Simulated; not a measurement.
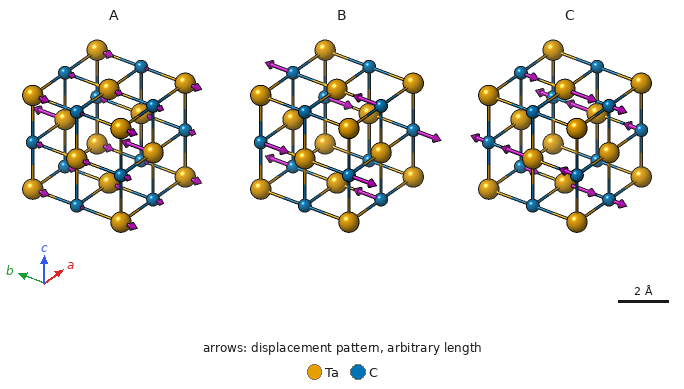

Modes of solid Ta4C3, space group Pm-3m (No. 221), at the zone centre (one member of each degenerate set). The purple arrows give the relative displacements of the atoms. Style: ball-and-stick. Shown: the cell of the calculation, from a free direction.

All numbers below come from DFT r2SCAN, scalar-relativistic, plane waves, PAW.

Q: Give the symmetry species and the selection rules of each.

A: A is T₁u, infrared-active by symmetry (104 cm⁻¹). B is T₂u, silent by symmetry (neither infrared- nor Raman-active) (594 cm⁻¹). C is T₂u, silent by symmetry (neither infrared- nor Raman-active) (172 cm⁻¹). The crystal has a centre of inversion, so no mode is both. In a metal the free carriers screen the infrared response.

Time and hardware: the r2SCAN phonon run behind this took 4.6 min on 2 threads of Intel Xeon Platinum 8259CL (Skylake/Cascade Lake), with a peak memory of 1.4 GiB. The host was shared, so the time is rough. The program was a development build.
